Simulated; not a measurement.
**Geometry relaxation of Al₁₇N₁₅ (part 3 of 3)**

The same run, continued: Al₁₇N₁₅ (defect cell, 32 atoms in the cell); DFT PBE, scalar-relativistic, plane waves, PAW, no spin polarisation; cutoff 420 eV, 2×2×2 k-mesh, Gaussian smearing of 0.01 eV. The structure derives from a Materials Project entry. It belongs to a series of runs on one base structure; here: Al on a N site (c), charge +0, atoms relaxed at the host's cell.

Trajectory as extended XYZ, continued:
```
32
Lattice="-4.4032 4.4032 -4.4032 4.4032 -4.4032 -4.4032 -4.4032 -4.4032 4.4032" Properties=species:S:1:pos:R:3:forces:R:3 step=3 energy=-14929.11745
Al   -2.0788   -0.2848   -2.3668    1.0457  -0.7078  -0.9053
Al   -2.2171   -2.2036   -0.0221    0.0552   0.1543   0.1642
Al   -2.1609   -4.3326    2.2759   -0.1445  -0.2526  -0.0460
Al   -4.5069    2.4416   -2.3169   -0.6728   0.5827  -0.7713
Al   -2.2659    2.1211   -4.3666    0.0345   0.3943  -0.0373
Al   -4.5589   -0.3077    0.1323   -0.5658  -0.3494   0.9249
Al   -4.4585   -2.2682    2.2786    0.2187   0.2899  -0.1466
Al    2.1387   -4.3556   -2.2398    0.0752  -0.2170  -0.0148
Al   -4.4475   -4.3459   -4.4622    0.1048  -0.2390   0.1317
Al   -2.1685   -2.2780   -4.4763   -0.0035   0.2891   0.2511
Al   -2.2334   -4.3996   -2.1737    0.2259  -0.0731  -0.3102
Al    0.0701   -2.2605   -2.2418   -0.1990   0.1439   0.0000
Al    2.2978   -1.8591   -4.2572    1.3276   1.0220   1.3403
Al    0.0660   -4.3346    0.0369   -0.0374  -0.3517  -0.0230
Al   -4.3798   -2.2008   -2.1802   -0.1558   0.1302  -0.2574
Al    0.0197    0.0085   -4.4270   -0.1601  -0.1074   0.1233
Al   -3.2116    1.0781   -1.0297   -0.6451  -0.4171  -0.1634
N    -3.3108   -1.2265    1.1977   -0.0009   0.1124  -0.2247
N    -3.3108   -3.3090    3.3028   -0.0216   0.0746   0.1604
N    -1.1801   -1.0147   -5.5123    0.3054  -0.0522   0.0386
N    -3.3061    3.3936   -3.3910   -0.0285   0.0068   0.2892
N    -1.1072   -3.3593   -3.2979   -0.0683   0.3888  -0.0556
N    -1.0104   -5.3752   -1.0895   -0.3434  -0.2486  -0.0778
N     1.1029   -3.3083   -1.1056    0.0208  -0.0199  -0.0117
N     3.2933   -3.2413   -3.2987   -0.0630  -0.4106  -0.1824
N    -3.2903   -1.2150   -3.4094   -0.2888  -0.0025   0.2178
N    -3.3035   -3.2970   -1.0980   -0.0182  -0.0455  -0.0661
N    -1.0098   -1.2060   -1.1145   -0.3848   0.0513   0.1267
N     1.0828   -0.9460   -3.1760    0.0892  -0.3483  -0.5199
N    -1.1056   -3.2604    1.0980    0.1780  -0.3070   0.1618
N    -5.6095   -1.2236   -1.0973    0.3342   0.2102  -0.1655
N    -1.0863    1.0568   -3.3171   -0.2138   0.2993   0.0486
32
Lattice="-4.4032 4.4032 -4.4032 4.4032 -4.4032 -4.4032 -4.4032 -4.4032 4.4032" Properties=species:S:1:pos:R:3:forces:R:3 step=5 energy=-14929.43514
Al   -2.0104   -0.2241   -2.4595   -0.1872  -0.0780  -0.2209
Al   -2.2493   -2.1861   -0.0363   -0.0731   0.0347   0.0219
Al   -2.1755   -4.3442    2.2610   -0.1264  -0.0575  -0.0608
Al   -4.5673    2.4329   -2.4440    0.1238   0.0673  -0.2361
Al   -2.2431    2.1615   -4.3898   -0.0744  -0.0041   0.0938
Al   -4.5938   -0.2334    0.2790    0.1828  -0.0702   0.1364
Al   -4.4297   -2.2649    2.2597    0.1145   0.0202  -0.0310
Al    2.1581   -4.3705   -2.2148   -0.0782   0.0134  -0.1122
Al   -4.4283   -4.3491   -4.4571    0.1078  -0.0322   0.0499
Al   -2.1804   -2.2636   -4.4549   -0.1099   0.0517   0.0446
Al   -2.2553   -4.4193   -2.1567   -0.0872  -0.0537   0.0048
Al    0.0401   -2.2432   -2.2179    0.1157   0.0106  -0.0836
Al    2.3760   -1.9732   -4.1575   -0.1570   0.1215   0.2813
Al    0.0444   -4.3644    0.0174    0.0639  -0.0130   0.0907
Al   -4.3548   -2.1825   -2.1591    0.0746   0.0415  -0.0076
Al    0.0497   -0.0187   -4.4455    0.0801  -0.0162   0.0368
Al   -3.3099    1.0677   -1.0890   -0.0165  -0.0192  -0.0097
N    -3.2999   -1.2102    1.2106   -0.0224  -0.0486   0.0516
N    -3.3058   -3.3061    3.3057    0.0272   0.0023   0.0046
N    -1.1500   -1.0513   -5.5129    0.1123  -0.1325   0.0165
N    -3.2989    3.4000   -3.4039   -0.0011   0.0960  -0.0104
N    -1.1789   -3.3098   -3.2200    0.0211   0.0092  -0.0950
N    -1.0529   -5.4493   -1.0881   -0.0850  -0.1577   0.0024
N     1.1010   -3.3043   -1.1021   -0.0062  -0.0076   0.0162
N     3.3629   -3.2952   -3.2344   -0.0109  -0.0045  -0.1218
N    -3.3026   -1.1972   -3.4006    0.0044  -0.0987  -0.0572
N    -3.3040   -3.3027   -1.0979    0.0052   0.0115  -0.0028
N    -1.0497   -1.1587   -1.1100   -0.0842   0.1567  -0.0072
N     1.1007   -1.0022   -3.2016    0.0005   0.0648   0.0225
N    -1.1567   -3.2919    1.0412    0.0080  -0.0251   0.0816
N    -5.5537   -1.1538   -1.0863    0.0861   0.1354   0.0085
N    -1.0289    1.0943   -3.3803   -0.0082  -0.0178   0.0922
32
Lattice="-4.4032 4.4032 -4.4032 4.4032 -4.4032 -4.4032 -4.4032 -4.4032 4.4032" Properties=species:S:1:pos:R:3:forces:R:3 step=8 energy=-14929.47028
Al   -2.0400   -0.2339   -2.4847   -0.0189  -0.0047   0.0205
Al   -2.2542   -2.1805   -0.0375    0.0189  -0.0268   0.0048
Al   -2.1746   -4.3397    2.2644    0.0201   0.0094   0.0066
Al   -4.5560    2.4371   -2.4787   -0.0070  -0.0369   0.0200
Al   -2.2384    2.1691   -4.3881    0.0215   0.0041  -0.0095
Al   -4.5607   -0.2314    0.2982   -0.0108  -0.0255  -0.0392
Al   -4.4293   -2.2725    2.2656   -0.0182  -0.0075   0.0193
Al    2.1636   -4.3733   -2.2101    0.0199  -0.0063   0.0138
Al   -4.4290   -4.3391   -4.4613   -0.0103   0.0129  -0.0157
Al   -2.1737   -2.2706   -4.4616    0.0072  -0.0107  -0.0138
Al   -2.2571   -4.4248   -2.1559    0.0145   0.0073   0.0101
Al    0.0377   -2.2353   -2.2096   -0.0164   0.0103   0.0116
Al    2.3517   -1.9746   -4.1223   -0.0545  -0.0543  -0.0653
Al    0.0378   -4.3753    0.0143   -0.0306  -0.0005  -0.0052
Al   -4.3498   -2.1807   -2.1591   -0.0265  -0.0149   0.0016
Al    0.0533   -0.0209   -4.4423   -0.0083   0.0075  -0.0011
Al   -3.3137    1.0803   -1.1048    0.0632   0.0655   0.0266
N    -3.2938   -1.2203    1.2289   -0.0083   0.0357  -0.0281
N    -3.3011   -3.3060    3.3050   -0.0055  -0.0001   0.0004
N    -1.1323   -1.0656   -5.5183    0.0102   0.0116   0.0040
N    -3.2936    3.4175   -3.4202   -0.0043  -0.0195   0.0277
N    -1.1684   -3.3123   -3.2215    0.0280   0.0083  -0.0054
N    -1.0733   -5.4749   -1.0806    0.0000   0.0216  -0.0037
N     1.1009   -3.3043   -1.0973    0.0014  -0.0018  -0.0037
N     3.3614   -3.2941   -3.2322    0.0090  -0.0010   0.0279
N    -3.3095   -1.2192   -3.4231    0.0185   0.0317   0.0362
N    -3.3032   -3.3022   -1.0975    0.0033  -0.0026  -0.0016
N    -1.0665   -1.1383   -1.1146   -0.0107  -0.0028  -0.0084
N     1.0931   -0.9891   -3.1811    0.0007  -0.0162  -0.0244
N    -1.1603   -3.2942    1.0344   -0.0028   0.0084  -0.0172
N    -5.5331   -1.1346   -1.0791    0.0086  -0.0053   0.0082
N    -1.0349    1.0902   -3.3742   -0.0119   0.0034   0.0031
32
Lattice="-4.4032 4.4032 -4.4032 4.4032 -4.4032 -4.4032 -4.4032 -4.4032 4.4032" Properties=species:S:1:pos:R:3:forces:R:3 step=10 energy=-14929.46677 accepted=F
Al   -2.0377   -0.2264   -2.4789   -0.1086  -0.0880  -0.0249
Al   -2.2556   -2.1830   -0.0402   -0.0411   0.0436   0.0031
Al   -2.1749   -4.3406    2.2628   -0.0651  -0.0390  -0.0227
Al   -4.5703    2.4224   -2.4784    0.1255   0.0963  -0.0340
Al   -2.2382    2.1678   -4.3884   -0.0371   0.0297   0.0160
Al   -4.5667   -0.2260    0.2847    0.1056  -0.0892   0.0250
Al   -4.4309   -2.2696    2.2635    0.0681   0.0392  -0.0166
Al    2.1638   -4.3733   -2.2088   -0.0256  -0.0227  -0.0239
Al   -4.4299   -4.3413   -4.4588    0.0645  -0.0358   0.0289
Al   -2.1738   -2.2686   -4.4591   -0.0692   0.0318   0.0163
Al   -2.2560   -4.4244   -2.1556   -0.0444  -0.0549  -0.0048
Al    0.0369   -2.2352   -2.2098    0.0360   0.0254  -0.0182
Al    2.3674   -1.9810   -4.1200   -0.1202   0.0863   0.0359
Al    0.0368   -4.3739    0.0135    0.0297  -0.0216   0.0184
Al   -4.3496   -2.1830   -2.1560    0.0403   0.0416  -0.0010
Al    0.0539   -0.0218   -4.4436    0.0423  -0.0521   0.0063
Al   -3.3031    1.0988   -1.0983    0.0022  -0.0045  -0.0054
N    -3.2968   -1.2129    1.2194   -0.0156  -0.0243   0.0341
N    -3.3022   -3.3049    3.3056   -0.0016  -0.0018  -0.0016
N    -1.1334   -1.0655   -5.5176   -0.0156  -0.0468   0.0066
N    -3.2973    3.4086   -3.4121   -0.0168   0.0284  -0.0497
N    -1.1678   -3.3123   -3.2223    0.0205   0.0167  -0.0509
N    -1.0699   -5.4701   -1.0817    0.0213  -0.0440  -0.0010
N     1.1005   -3.3037   -1.0975    0.0019  -0.0035  -0.0004
N     3.3697   -3.2982   -3.2217   -0.0188   0.0043  -0.0557
N    -3.3082   -1.2128   -3.4148    0.0135  -0.0223  -0.0352
N    -3.3029   -3.3034   -1.0980    0.0029  -0.0043   0.0003
N    -1.0684   -1.1391   -1.1149    0.0142   0.0332   0.0031
N     1.0956   -0.9946   -3.1865    0.0139   0.0328   0.0483
N    -1.1688   -3.2980    1.0255    0.0172  -0.0008   0.0547
N    -5.5354   -1.1376   -1.0808   -0.0154   0.0284   0.0016
N    -1.0335    1.0903   -3.3762   -0.0244   0.0180   0.0475
32
Lattice="-4.4032 4.4032 -4.4032 4.4032 -4.4032 -4.4032 -4.4032 -4.4032 4.4032" Properties=species:S:1:pos:R:3:forces:R:3 step=12 energy=-14929.47208
Al   -2.0456   -0.2348   -2.4817    0.0000  -0.0019  -0.0020
Al   -2.2542   -2.1837   -0.0376   -0.0010   0.0030   0.0009
Al   -2.1749   -4.3394    2.2647   -0.0008  -0.0008   0.0012
Al   -4.5582    2.4308   -2.4792    0.0015   0.0015  -0.0051
Al   -2.2388    2.1690   -4.3883   -0.0025   0.0002  -0.0008
Al   -4.5579   -0.2329    0.2857    0.0018  -0.0013  -0.0002
Al   -4.4306   -2.2701    2.2657    0.0027   0.0021  -0.0018
Al    2.1646   -4.3746   -2.2093   -0.0045   0.0004  -0.0010
Al   -4.4303   -4.3392   -4.4605    0.0011  -0.0017   0.0003
Al   -2.1744   -2.2705   -4.4615   -0.0021   0.0025   0.0021
Al   -2.2542   -4.4241   -2.1578   -0.0017  -0.0046  -0.0008
Al    0.0372   -2.2344   -2.2095    0.0023  -0.0019  -0.0015
Al    2.3543   -1.9741   -4.1193    0.0035   0.0022   0.0027
Al    0.0363   -4.3749    0.0146    0.0048   0.0002  -0.0009
Al   -4.3511   -2.1837   -2.1581    0.0024   0.0026  -0.0005
Al    0.0525   -0.0210   -4.4410    0.0008  -0.0046  -0.0004
Al   -3.3021    1.0955   -1.1004   -0.0027   0.0030   0.0036
N    -3.2949   -1.2176    1.2241    0.0004  -0.0017   0.0019
N    -3.3026   -3.3051    3.3052   -0.0003   0.0012   0.0001
N    -1.1314   -1.0675   -5.5178   -0.0007  -0.0013   0.0015
N    -3.2950    3.4152   -3.4182    0.0006   0.0029  -0.0029
N    -1.1627   -3.3133   -3.2276   -0.0010   0.0001   0.0006
N    -1.0716   -5.4717   -1.0805    0.0016  -0.0006  -0.0009
N     1.1006   -3.3046   -1.0973    0.0000   0.0001   0.0002
N     3.3638   -3.2954   -3.2277   -0.0011  -0.0008  -0.0022
N    -3.3102   -1.2185   -3.4199   -0.0005  -0.0010  -0.0007
N    -3.3025   -3.3039   -1.0979   -0.0002  -0.0002   0.0001
N    -1.0698   -1.1381   -1.1149   -0.0009   0.0008   0.0012
N     1.0929   -0.9885   -3.1803   -0.0018   0.0019   0.0030
N    -1.1631   -3.2952    1.0323    0.0004  -0.0006   0.0021
N    -5.5344   -1.1371   -1.0803   -0.0012  -0.0011  -0.0008
N    -1.0385    1.0898   -3.3712   -0.0007  -0.0006   0.0009
```

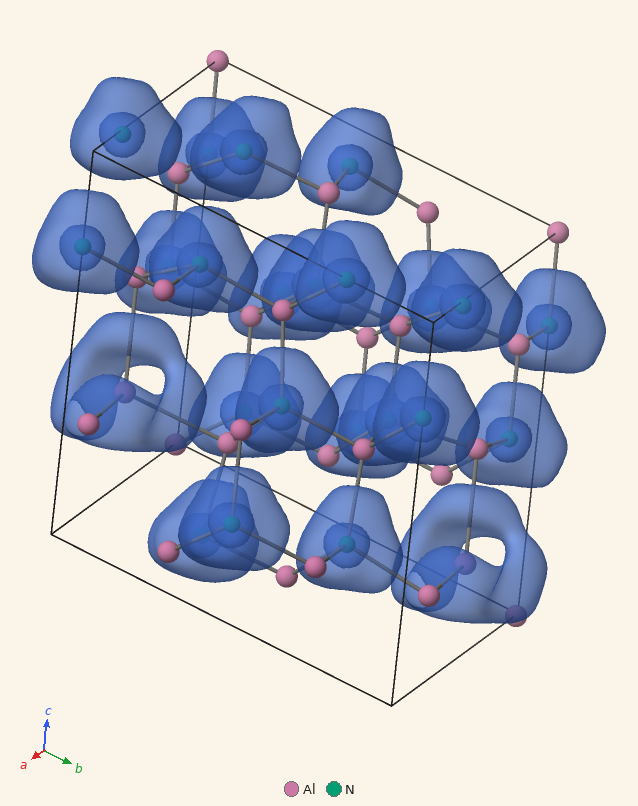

**Figure 1.** Isosurface of the electron localisation function at 0.7 (blue), seen slightly off an axis. Core shells and regions of very low density are left out. Sticks mark near contacts. The outline is the calculation cell. Values along some short contacts: In a PAW calculation such maps are meaningful between the atoms, not at the nuclei.

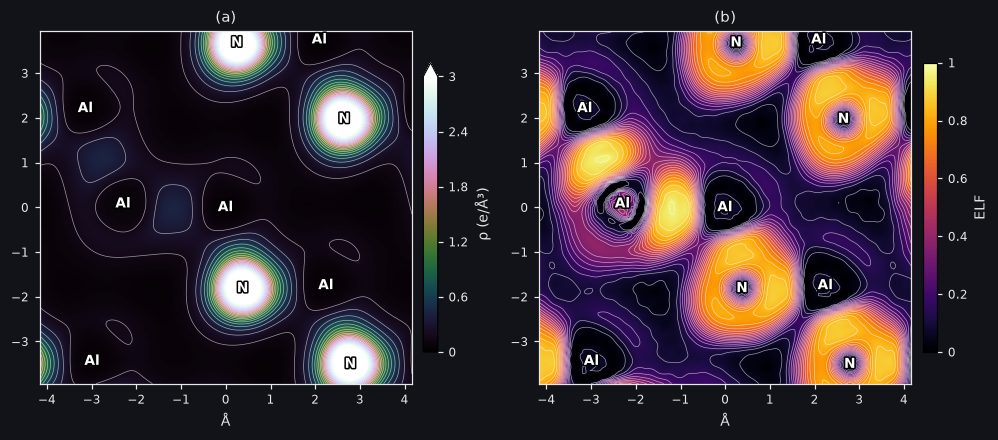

**Figure 2.** (a) valence charge density (pseudo); (b) ELF on the (010) plane of the calculation cell. Atoms in the plane: Al and N. Al–N (1.86 Å): ρ is about 0.72 e/Å³ halfway; the ELF is about 0.85 at the midpoint. Al–Al (2.29 Å): ρ at the midpoint is about 0.42 e/Å³, a local maximum along the line; the ELF peaks at about 0.95 between the atoms, as expected for localised, shared-pair bonding. Away from the nuclei the density in this plane falls to 0.05 e/Å³ at its lowest.

Key numbers:

```csv
quantity,value
outcome,converged
electrons treated,126
free energy,−14929.4721 eV
Fermi energy,9.561 eV
gap on the k-point mesh,none (metallic)
final volume,341.47 Å³
largest force (length of the vector) at the end,0.006 eV/Å
wall time,77 s (CPU time 5 min)
peak memory,0.89 GiB
```

Notes:

The k-point mesh may be coarse for a cell of this size, so the results may not be converged.

Hardware used: 4 threads of Arm Neoverse V1. The machine was shared with other jobs. The program was a development build.
